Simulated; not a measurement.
**W₁₆PSe₃₁ (charge −1): single-point calculation (part 2 of 3)**

W₁₆PSe₃₁ (defect cell, 48 atoms in the cell, total charge −1); DFT PBE, scalar-relativistic, plane waves, PAW, spin-polarised; cutoff 420 eV, 1×1×1 k-mesh, Gaussian smearing of 0.05 eV, collinear spins. The structure derives from a Materials Project entry.

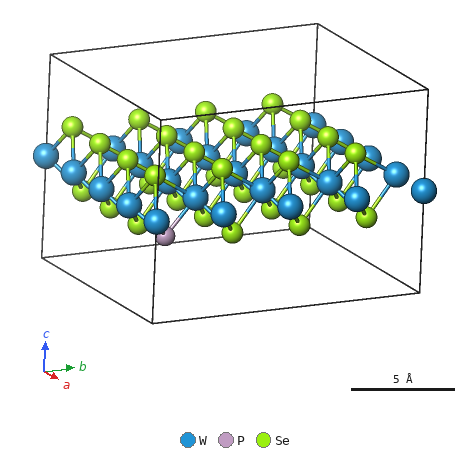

**Figure 1.** The input geometry (ball-and-stick view of the cell of the calculation, with the vacuum cut short, seen slightly off an axis). An atom can appear more than once, as a periodic image.

What the program printed, continued
```
SCF iter   1: F=—  HF=-336480.098510 eV  |F-HF|=—  |Δ(HF+E_count)|=         —  Δρ=1.11e-2 (↑1.11e-2 ↓1.11e-2)  dr2=1.36e1  dr2_m=4.32e-3  M=0.000 μB ∫|m|=0.051 μB  β_m=0.30  ethr=1.85e-3  ⟨swp⟩=1.0  Hψ=4467  notcnv=0
Mixer restart at iter 1: flushing history
preconditioner: auto → Resta (q_TF=auto, 2.214 Å⁻¹)  ε∞=3.1  [insulator: Δε(μ)=1.786 eV  Ē_g=8.681 eV  σ=0.050 eV  W_gap=1.00  n_scr=456 (ndim 8)  ℏωp=12.5 eV  f_vac=0.593  D(μ)=0.00/eV (n_scr^D=0)  ε∞_Penn≈3.1  vacuum switching on, ρ_ref=5.5e-3 e/Å³]
spin=Collinear: Resta preconditioning applied to the charge; magnetization (m = ρ↑ − ρ↓) channel mixes plain (no charge-response kernel on spin).
SCF iter   2: F=—  HF=-336478.889116 eV  |F-HF|=—  |Δ(HF+E_count)|=    1.21e0  Δρ=7.38e-3 (↑7.36e-3 ↓7.38e-3)  dr2=5.94e0  dr2_m=2.22e-3  M=0.000 μB ∫|m|=0.040 μB  β_m=0.53  ethr=1.85e-3  ⟨swp⟩=2.0  Hψ=1244  notcnv=0
SCF iter   3: F=—  HF=-336478.785286 eV  |F-HF|=—  |Δ(HF+E_count)|=   1.04e-1  Δρ=3.28e-3 (↑3.25e-3 ↓3.28e-3)  dr2=2.60e0  dr2_m=1.73e-4  M=0.000 μB ∫|m|=0.016 μB  β_m=0.47  ethr=8.18e-4  ⟨swp⟩=4.0  Hψ=1522  notcnv=0
SCF iter   4: F=—  HF=-336478.593813 eV  |F-HF|=—  |Δ(HF+E_count)|=   1.91e-1  Δρ=9.95e-4 (↑9.94e-4 ↓9.95e-4)  dr2=1.35e-1  dr2_m=1.98e-5  M=0.000 μB ∫|m|=0.009 μB  β_m=0.56  ethr=3.58e-4  ⟨swp⟩=3.0  Hψ=1188  notcnv=0  defer=123
SCF iter   5: F=—  HF=-336478.609751 eV  |F-HF|=—  |Δ(HF+E_count)|=   1.59e-2  Δρ=7.14e-4 (↑7.14e-4 ↓7.12e-4)  dr2=1.67e-1  dr2_m=2.18e-6  M=0.000 μB ∫|m|=0.005 μB  β_m=0.56  ethr=1.86e-5  ⟨swp⟩=2.0  Hψ=1145  notcnv=0  defer=123
SCF iter   6: F=—  HF=-336478.596996 eV  |F-HF|=—  |Δ(HF+E_count)|=   1.28e-2  Δρ=1.86e-4 (↑1.86e-4 ↓1.85e-4)  dr2=5.16e-3  dr2_m=3.30e-7  M=0.000 μB ∫|m|=0.003 μB  β_m=0.61  ethr=1.86e-5  ⟨swp⟩=2.0  Hψ=1101  notcnv=0  defer=123
SCF iter   7: F=—  HF=-336478.598917 eV  |F-HF|=—  |Δ(HF+E_count)|=   1.92e-3  Δρ=8.82e-5 (↑8.82e-5 ↓8.78e-5)  dr2=1.79e-3  dr2_m=6.21e-8  M=0.000 μB ∫|m|=0.001 μB  β_m=0.65  ethr=7.10e-7  ⟨swp⟩=2.0  Hψ=1160  notcnv=0  defer=123
SCF iter   8: F=—  HF=-336478.599450 eV  |F-HF|=—  |Δ(HF+E_count)|=   5.33e-4  Δρ=6.29e-5 (↑6.29e-5 ↓6.27e-5)  dr2=1.52e-3  dr2_m=9.42e-9  M=0.000 μB ∫|m|=0.001 μB  β_m=0.51  ethr=2.47e-7  ⟨swp⟩=2.0  Hψ=1240  notcnv=0  defer=123
SCF iter   9: F=—  HF=-336478.599326 eV  |F-HF|=—  |Δ(HF+E_count)|=   1.24e-4  Δρ=1.61e-5 (↑1.61e-5 ↓1.60e-5)  dr2=5.46e-5  dr2_m=4.53e-9  M=0.000 μB ∫|m|=0.000 μB  β_m=0.53  ethr=2.10e-7  ⟨swp⟩=2.0  Hψ=1078  notcnv=0  defer=123
SCF iter  10: F=—  HF=-336478.599338 eV  |F-HF|=—  |Δ(HF+E_count)|=   1.22e-5  Δρ=7.92e-6 (↑7.92e-6 ↓7.91e-6)  dr2=1.08e-5  dr2_m=1.60e-9  M=0.000 μB ∫|m|=0.000 μB  β_m=0.64  ethr=7.52e-9  ⟨swp⟩=2.0  Hψ=1098  notcnv=0  defer=123
SCF iter  11: F=—  HF=-336478.599347 eV  |F-HF|=—  |Δ(HF+E_count)|=   8.64e-6  Δρ=7.07e-6 (↑7.07e-6 ↓7.06e-6)  dr2=2.06e-5  dr2_m=4.46e-10  M=0.000 μB ∫|m|=0.000 μB  β_m=0.53  ethr=1.48e-9  ⟨swp⟩=2.0  Hψ=1159  notcnv=0  defer=123
SCF iter  12: F=—  HF=-336478.599347 eV  |F-HF|=—  |Δ(HF+E_count)|=   4.68e-7  Δρ=2.75e-6 (↑2.75e-6 ↓2.72e-6)  dr2=2.00e-6  dr2_m=1.60e-10  M=0.000 μB ∫|m|=0.000 μB  β_m=0.47  ethr=1.48e-9  ⟨swp⟩=2.0  Hψ=1088  notcnv=0  defer=123
SCF iter  13: F=—  HF=-336478.599347 eV  |F-HF|=—  |Δ(HF+E_count)|=   3.84e-8  Δρ=1.07e-6 (↑1.06e-6 ↓1.07e-6)  dr2=2.93e-7  dr2_m=4.92e-11  M=0.000 μB ∫|m|=0.000 μB  β_m=0.48  ethr=2.76e-10  ⟨swp⟩=2.0  Hψ=1129  notcnv=0  defer=123
SCF iter  14: F=-336478.599347 eV  HF=-336478.599347 eV  |F-HF|=5.44e-8  |Δ(HF+E_count)|=   9.90e-9  Δρ=5.76e-7 (↑5.47e-7 ↓5.76e-7)  dr2=6.14e-8  dr2_m=1.48e-11  M=0.000 μB ∫|m|=0.000 μB  ethr=1.38e-11  ⟨swp⟩=10.5  Hψ=3943  notcnv=0
SCF 1 converged in 14 iterations: F = -336478.599347 eV  dr2 = 6.14e-8
  greatest PAW one-centre occupation: 1.000 electrons in one spin orbital (limit 2), on the Se atom at site 39 (counted from 0), in its partial waves of l = 2
iteration 14: the least curvature of the free energy that was read at this close is 0.538 (0.631 in the run's own bands): not negative
WARN: the starting moments were not kept: the SCF closed with an absolute magnetisation of 3.0e-5 μB, where they sum to 0.32 μB in size (4 sites). That is at most 0.1 of that sum. Measured as dr2_m measures the in/out step, that magnetisation stands 1.0e-11 eV from none, at or under the dr2_threshold of 1.0e-7 eV: it is no larger than a step whose dr2_m would equal this threshold. The system may hold no moment; this SCF shows only that its start led to no more than that. To try another start: raise the starting moments (crystal.atoms[].spin, magnetization.per_species, magnetization.initial_magnetization, or on a non-collinear deck that types none of these the spinor_matrix: blocks that start its atoms; where the total moment is fixed, keep their sum and leave initial_magnetization as it is; typed ones take the place of any that the run laid by itself, positive ones on a crystal's lanthanoids without a Hubbard term where scf.initial_density.shell_occupations: [] is typed) or, if the notice of its spin-set hold's release reads "site moments contracting" or "site moments show no strong build", lengthen the hold (scf.mixing.spin_hold: { on: { confirm: 4 } }). Each may lead to a state that holds a moment. A second SCF, from the converged charge density, with the starting moments and any scf.initial_density.shell_occupations laid on it anew, would have followed, and was not run: the deck does not ask for one (magnetization.retry_lost_moments is false, the default). To let it run, set magnetization.retry_lost_moments: true and run the deck again, where that key's refused combinations let it; where memory then withholds it, that run's warning says so.
SCF converged after 14 iterations
Magnetization: 0.0000 μB (363.0000 up, 363.0000 down)
Absolute magnetization: 0.0000 μB (∫|ρ↑−ρ↓|, with the PAW one-centre terms)
Spin contamination: 0.0000 ħ² per cell (⟨S²⟩ above its minimum at these occupations)
Per-site moments (μB) at R_I (Å): [(-4.76965394889058e-7, 1.048655415511195), (-1.958336414732164e-6, 1.0487670850530229), (1.1491174928626178e-6, 0.9891694797013095), (1.1345407082657485e-6, 0.9891574833224483), (-1.8921655619148305e-6, 1.0487760639930142), (7.060273158774514e-7, 1.0487608749527704), (-1.9361046106233586e-6, 1.0487829941237696), (-4.773773519457635e-7, 1.0486563226703132), (7.330711749412228e-7, 1.0487694769257212), (7.169644293328104e-7, 1.0487704666589983), (-4.760828149359979e-7, 1.04866202445312), (5.977473557947555e-7, 1.0494548632452414), (1.134423294530967e-6, 0.9891704094612945), (-4.605326161851617e-7, 1.048657836055183), (-4.037932139053492e-7, 1.048659886506881), (-4.1211978808288724e-7, 1.0486467931611605), (-5.335919579268077e-7, 0.9891574833224483), (2.3750982819881865e-8, 1.0492239302869237), (4.9430029079367264e-8, 1.0492502664160468), (1.7881214361901965e-8, 1.0492212626215438), (1.1765565182666511e-7, 1.0487685466137424), (1.1748274351159443e-7, 1.0487670850530229), (1.0949382509443477e-7, 1.0487760639930142), (9.106961936142642e-9, 1.0492117356390376), (1.0949053697051994e-7, 1.0487850716838), (1.0875948356207147e-7, 1.0487863808694406), (4.204762719285008e-8, 1.049259655971315), (4.8051644695239394e-8, 1.0492555885362398), (1.130757745899092e-7, 1.0487829941237696), (4.321951520903636e-8, 1.0504726040149934), (4.5474315872876517e-8, 1.0504519004034907), (4.445319173872965e-8, 1.0504583180465947), (-3.0329878505469907e-7, 1.056411672104812), (1.9821192744850665e-8, 1.048655415511195), (5.3466834782513486e-8, 1.0488477611621083), (1.2972348082345223e-8, 1.0486467931611605), (1.285781070186296e-7, 1.0491026166514186), (1.29217140603604e-7, 1.0491090186727845), (1.239838939718706e-7, 1.049103642869609), (5.578545888793223e-9, 1.048657836055183), (1.2079586327041167e-7, 1.049103681885995), (1.248594382785574e-7, 1.0491023857414292), (4.926261483906724e-8, 1.0488499218024632), (5.8314928919837295e-8, 1.0488464403681244), (1.2555869037020322e-7, 1.049096324976767), (5.319372423004136e-8, 1.0494607885745197), (5.377571486629616e-8, 1.0494548632452414), (4.985708048017456e-8, 1.049458368151071)]
Free energy (F): -336478.599347 eV
Harris-Foulkes:  -336478.599347 eV  (|F-HF|=5.44e-8)
Internal energy: -336478.599347 eV  (E = F + TS)
E sigma→0 (E₀):  -336478.599347 eV
Fermi energy:    3.112258 eV
--- Per-component energies (eV) ---
  E_band       = -20720.633465
  E_kinetic    = 10968.680777
  E_local      = -498651.526229  (includes V_loc(G=0)·N_el)
  E_nonlocal   = -18407.940224
  E_hartree    = 243774.127882
  E_xc         = -7576.759815
  E_vxc        = -6943.620597  (∫ρ·V_xc dr)
  E_paw        = -196827.382323  (= ΣΔE_a)
  E_vpaw       = 4765.551433  (= ΣTr[D̂ρ^β])
  E_aug_tail   = -0.019322  (compensation charges beyond the density's cutoff)
  E_ewald      = 130242.219907
  E_smearing   = -0.000000  (= −TS)
  E_closure    = 0.000000  (closes the sum)
  E_deformation_potential = -7.207749  (in the stress; not in F)
  Σ components = -336478.599347   (vs F -336478.599347, Δ=0.00e0)
--- Forces (eV/Å), atoms counted from 1 ---
  atom   1  W      0.04865951    -0.12486948    -0.00752319
  atom   2  W     -0.00777513     0.00459394    -0.07463448
  atom   3  W     -0.00041193     0.04422961    -0.48264396
  atom   4  W      0.03731418    -0.02216048    -0.48368562
  atom   5  W      0.00048717    -0.00817734    -0.07393584
  atom   6  W     -0.04023428     0.02286542    -0.01229377
  atom   7  W      0.00742608     0.00388174    -0.07377938
  atom   8  W     -0.08311637     0.10400925    -0.00713638
  atom   9  W      0.03980837     0.02349257    -0.01217696
  atom  10  W     -0.00016532    -0.04615298    -0.01219648
  atom  11  W      0.13231225     0.01975923    -0.00781009
  atom  12  W      0.00071898    -0.00015248    -0.00053632
  atom  13  W     -0.03852099    -0.02175636    -0.48334576
  atom  14  W      0.08349956     0.10459635    -0.00776909
  atom  15  W     -0.04904177    -0.12432827    -0.00752188
  atom  16  W     -0.13169485     0.02074496    -0.00730695
  atom  17  P      0.00018319     0.00011664     1.45824561
  atom  18  Se    -0.00693814    -0.00397414     0.06552970
  atom  19  Se    -0.01213084     0.00697264    -0.01300584
  atom  20  Se    -0.00021652     0.00795015     0.06580780
  atom  21  Se    -0.12216041     0.08017167     0.04581079
  atom  22  Se    -0.13024039     0.06562795     0.04615922
  atom  23  Se    -0.00899301    -0.14589352     0.04635381
  atom  24  Se     0.00697701    -0.00404127     0.06605193
  atom  25  Se     0.12172305     0.08057144     0.04583297
  atom  26  Se     0.00903383    -0.14561960     0.04564761
  atom  27  Se    -0.00013709    -0.01404713    -0.01312798
  atom  28  Se     0.01209980     0.00712118    -0.01303211
  atom  29  Se     0.13084884     0.06504301     0.04586368
  atom  30  Se     0.02378633    -0.01396398    -0.02483999
  atom  31  Se    -0.02430411    -0.01384495    -0.02452234
  atom  32  Se     0.00006797     0.02800046    -0.02472943
  atom  33  Se    -0.00057730     0.00030848    -0.00452688
  atom  34  Se    -0.00031707    -0.00041634    -0.07703537
  atom  35  Se    -0.00289463     0.00166132     0.02870846
  atom  36  Se    -0.00014354     0.00036099    -0.07708174
  atom  37  Se    -0.03730133    -0.00753599     0.00978004
  atom  38  Se    -0.01199438     0.03594384     0.01001418
  atom  39  Se     0.02492860    -0.02944250     0.01038470
  atom  40  Se     0.00061641    -0.00033597    -0.07724292
  atom  41  Se     0.03801304    -0.00696347     0.01024222
  atom  42  Se    -0.02497270    -0.02908680     0.00994631
  atom  43  Se    -0.00000608    -0.00352538     0.02850424
  atom  44  Se     0.00295979     0.00173289     0.02844228
  atom  45  Se     0.01313020     0.03635999     0.01001448
  atom  46  Se     0.01325790    -0.00777067     0.00844162
  atom  47  Se    -0.01367448    -0.00771927     0.00884812
  atom  48  Se     0.00011096     0.01566278     0.00884105
  max |Σ_I F_I| component: 3.01e-5 eV/Å
--- Band table (eV) ---
  k-point 0 ↑: bands = ["-71.8781", "-71.8746", "-71.8745", "-71.8714", "-71.8376", "-71.8365", "-71.8365", "-71.8347", "-71.8347", "-71.8332", ... 226 levels left out ..., "-10.7284", "-10.7283", "-10.6689", "-10.6566", "-10.6566", "-10.4753", "-10.4735", "-10.4735", "-10.4718", "-10.4462", "-10.4462", "-10.3993", "-10.3993", "-10.3757", "-7.3080", "-4.1420", "-4.1263", "-4.1263", "-4.0005", "-3.3359", "-3.3284", "-3.3189", "-3.3188", "-3.2441", "-3.2441", "-3.1236", "-3.0971", "-3.0971", "-3.0618",
      "-3.0618", "-2.9542", "-2.9128", "-2.9128", "-2.8797", "-2.7692", "-2.7566", "-2.7566", "-2.7546", "-2.6003", "-2.6002", "-2.1334", "-2.1243", "-2.1242", "-2.0790", "-2.0790", "-2.0602", "-2.0423", "-2.0156", "-2.0155", "-1.9359", "-1.9358", "-1.9245", "-1.9244", "-1.8823", "-1.6042", "-1.4819", "-1.4819", "-1.4574", "-1.4435", "-1.4435", "-1.4358", "-1.2937", "-1.2936", "-1.2908", "-1.1975", "-1.1975", "-1.1301", "-1.0566", "-1.0130",
      "-1.0129", "-1.0065", "-0.9336", "-0.9335", "-0.8241", "-0.7797", "-0.7797", "-0.2037", "-0.2037", "-0.1387", "-0.1352", "-0.1352", "-0.1157", "-0.0806", "-0.0726", "-0.0726", "-0.0343", "-0.0342", "0.0060", "0.1643", "0.1644", "0.2250", "0.2278", "0.2279", "0.3063", "0.4058", "0.4262", "0.4262", "0.4788", "0.4789", "0.5002", "0.5261", "0.5261", "0.5535", "0.6262", "0.6263", "0.9250", "0.9250", "0.9307", "1.1356",
      "1.1356", "1.1593", "1.1786", "1.1942", "1.1942", "1.2074", "1.2074", "1.2235", "1.3280", "1.3281", "1.5689", "1.6066", "1.6334", "1.6334", "1.6663", "1.7766", "1.7767", "2.2141", "4.0105", "4.0192", "4.0193", "4.0571", "4.0571", "4.0591", "4.1669", "4.1670", "4.1684", "4.2348", "4.2348", "4.3598", "4.4806", "4.4807", "4.4843", "4.4996", "4.5152", "4.5152", "4.5651", "4.5961", "4.5961", "4.8292",
      "4.8294", "4.8317", "4.8407", "4.8409", "4.8531", "4.8532", "4.8597", "4.8845", "4.8845", "4.8963", "4.9228", "4.9228", "4.9484", "4.9694", "5.0269", "5.0269", "5.0427", "5.0439", "5.0439", "5.1193", "5.1338", "5.1338", "5.3867", "5.3867", "5.7822", "5.8058", "5.8058", "5.8803", "6.0104", "6.0105", "6.0106", "6.0213", "6.1736", "6.1737", "6.3762", "6.4447", "6.4474", "6.4475", "6.4956", "6.5501",
      "6.5501", "6.6156", "6.6156", "6.6318", "6.7915", "6.8779", "6.8835", "6.9173", "6.9889", "6.9977", "7.0197"]
```

The run behind this (48 atoms in its input) took 3.1 min (wall time) on 8 threads of Arm Neoverse V2, with a peak memory of 5.7 GiB. The command was `dft run input.yaml --threads 8 --pin off --max-ram 16384MiB --backend cpu --events-out ev --progress --plain --runs-dir out`. The host was shared, so the time is rough. The program was a development build.
